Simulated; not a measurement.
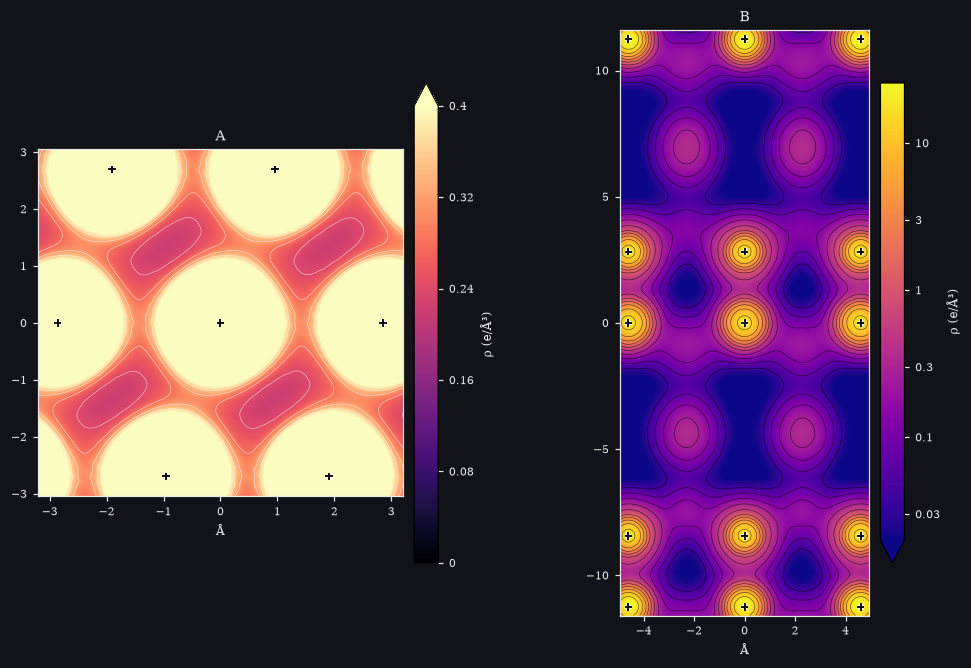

The valence charge density (pseudo) of 2 systems, each on a plane through atoms (crosses mark nuclei in the plane).

Level of theory: DFT PBEsol, scalar-relativistic, plane waves, PAW.

System 1: Ta, the (101̄) plane of the calculation cell. Space group Im-3m; computed pressure about −4 GPa in this cell.

```
Ta
1.0
    -3.30256   -3.30256    3.30256
    -3.30256    3.30256   -3.30256
     3.30256   -3.30256   -3.30256
Ta
8
Direct
  0.50000 0.50000 0.50000
  0.00000 0.50000 0.50000
  0.50000 0.00000 0.50000
  0.00000 0.00000 0.50000
  0.50000 0.50000 0.00000
  0.00000 0.50000 0.00000
  0.50000 0.00000 0.00000
  0.00000 0.00000 0.00000
```

System 2: CdHgTe2, the (100) plane of the conventional cell. Space group R3m; a structure from a database of computed crystals, not necessarily the ambient phase.

```
CELL_PARAMETERS angstrom
4.59902 0.00000 0.00000
-2.29951 3.98287 0.00000
0.00000 0.00000 22.48504
ATOMIC_POSITIONS crystal
Cd 0.66667 0.33333 0.33307
Cd 0.33333 0.66667 0.66641
Cd 0.00000 0.00000 0.99974
Hg 0.33333 0.66667 0.16663
Hg 0.00000 0.00000 0.49996
Hg 0.66667 0.33333 0.83329
Te 0.00000 0.00000 0.12489
Te 0.66667 0.33333 0.45822
Te 0.33333 0.66667 0.79155
Te 0.33333 0.66667 0.29208
Te 0.00000 0.00000 0.62541
Te 0.66667 0.33333 0.95875
```

Match each panel to its system.

Answer. Panel A is system 1, Ta: the plane holds Ta. Ta–Ta (2.86 Å): ρ at the midpoint is about 0.31 e/Å³. Panel B is system 2, CdHgTe2: the plane holds Cd, Hg and Te. Cd–Te (2.81 Å): the density is about 0.35 e/Å³ at the midpoint.

Wall-clock times: PBEsol single point (8 atoms), 24 s on 2 threads of Intel Xeon at 2.7 GHz; PBEsol cell relaxation (4 atoms), 10 min on one thread of Arm Neoverse V2. Launch command of the longer: `dft run input.yaml --threads 1 --pin off --max-ram 2560MiB --backend cpu --events-out ev --progress --plain --runs-dir out`. Each time covers all that its run computed. The hosts were shared, and the program was a development build.
